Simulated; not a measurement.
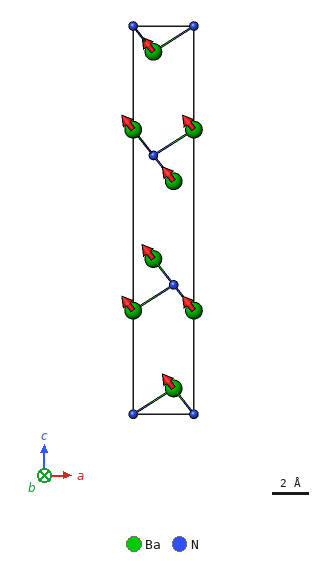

Crystalline Ba2N (R-3m): the whole Ba sublattice is shifted rigidly, towards the nearest copy of atom 2 (Ba) at 3.730 Å, all else fixed. The picture shows the reference cell. The red arrows give the direction of positive displacement. The picture is a ball-and-stick view of the conventional cell (3 times the calculation's cell), seen along the b axis. Lengths and directions refer to the drawn axes.

Method: DFT PBEsol, scalar-relativistic, plane waves, PAW. (plane-wave cutoff 420 eV; k-point mesh 12 × 12 × 12; occupations gaussian; smearing width 0.15 eV; no spin polarisation). Energies (free energies at the smearing named) are counted from the cell as listed in its source, which wasn't relaxed.

The input:
```yaml
crystal:
  lattice:
    - [1.9953990947, 1.1520442045, 7.35967]
    - [-1.9953990947, 1.1520442045, 7.35967]
    - [0.0, -2.3040884089, 7.35967]
  atoms:
    - { symbol: Ba, position: [0.2669, 0.2669, 0.2669] }
    - { symbol: Ba, position: [0.7331, 0.7331, 0.7331] }
    - { symbol: "N", position: [0.0, 0.0, 0.0] }
basis:
  ecutwfc: 420
kpoints:
  mp_grid: { grid: [12, 12, 12] }
hamiltonian:
  xc: pbesol
scf:
  occupations: { method: gaussian, width: 0.15 }
output:
  forces: true
  stress: true
  eigenvalues: true
  write_density: true
  write_potential: true
  elf: true
  volumetric_format: npy
```

Launched with:
```bash
dft run input.yaml --threads 1 --pin off --max-ram 2560MiB --backend cpu --events-out ev --progress --plain --runs-dir out
```

Question: Give the energy at each point (the displacement: −0.100, −0.050, 0.000, 0.025, 0.075 Å).

Answer:
| displacement (Å) | E − E(ref) (meV/cell) |
| --- | --- |
| −0.100 | 17.3 |
| −0.050 | 4.3 |
| 0.000 | 0.0 |
| 0.025 | 1.1 |
| 0.075 | 9.7 |

The lowest computed point lies at the displacement 0.00 Å (0.0 meV/cell). At the ends of the scan the energy is 17.3 meV/cell (−0.10 Å) and 9.7 meV/cell (0.075 Å). A fit over the points gives a curvature at zero of about 3.5 eV/Å² per cell. At the highest point the shortest interatomic distance is 2.66 Å, against 2.73 Å in the reference. The distortion takes the space group from R-3m to Cm.

Run times: 5 of the runs behind this (PBEsol single point; inputs of 3 atoms) needed 23 s to 2 min of wall time each (median 79 s), on one thread of Arm Neoverse V1. The hosts were shared, and the program was a development build.
